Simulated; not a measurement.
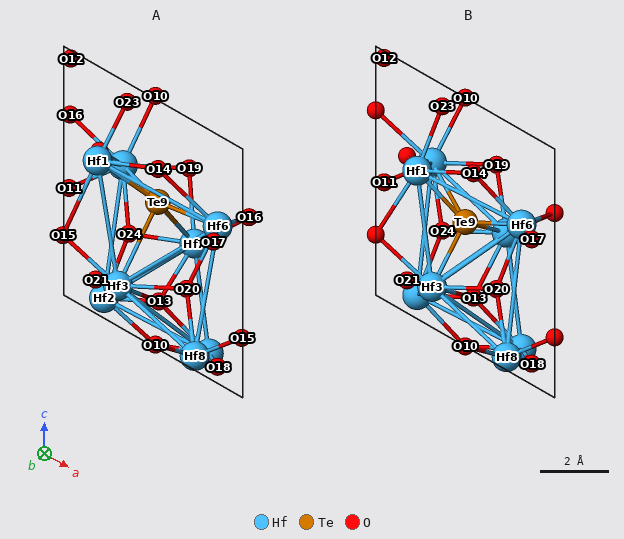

Two geometries of a defect cell of composition Hf8TeO15, drawn at one scale. One is the start of a relaxation, the other its converged end. The picture is a ball-and-stick view of the cell of the calculation (origin shifted), seen along the b axis.

The calculation used an electronic-structure code, DFT PBE, scalar-relativistic, plane waves, PAW. (plane-wave cutoff 420 eV; k-point mesh 2 × 2 × 2; occupations gaussian; smearing width 0.02 eV; mesh shifted by (0.5, 0.5, 0.5); no spin polarisation; atoms relaxed in a fixed cell; force threshold 0.03 eV/Å; at most 40 steps)

> Which of the two is the end point?

Structure A is the relaxed one. The energy falls by 8.250 eV per cell of the calculation in 8 geometry steps. The largest force component goes from 12 to 0.019 eV/Å. The atom that moves furthest is the Te atom (0.64 Å along [1 1 3]). Largest moves by element: Te 0.64 Å, Hf 0.49 Å, O 0.29 Å. The lattice vectors keep their values. Among the contacts that change: Hf–Te 4.477 → 3.759 Å, Hf–Te 2.171 → 2.785 Å, Hf–Hf 3.438 → 2.859 Å, Hf–Hf 3.588 → 4.088 Å. New near contacts form: Hf–Hf (3.44 → 2.86 Å). Among the angles between lasting bonds that change: Hf–Te–Hf 133.0° → 155.9°, Hf–Te–Hf 104.0° → 83.4°, Hf–O–Hf 109.8° → 92.4°.

Limits of the set-up: the periodic images lie only 6.8 Å apart, so the values are limited by the cell's size.

Cost: the PBE relaxation behind this (24 atoms in its input) took 66 s of wall time on 8 threads of Arm Neoverse V1, with a peak memory of 1.2 GiB. Command: `dft run input.yaml --threads 8 --pin off --max-ram 16384MiB --backend cpu --events-out ev --progress --plain --runs-dir out`. The host was shared, and the program was a development build.
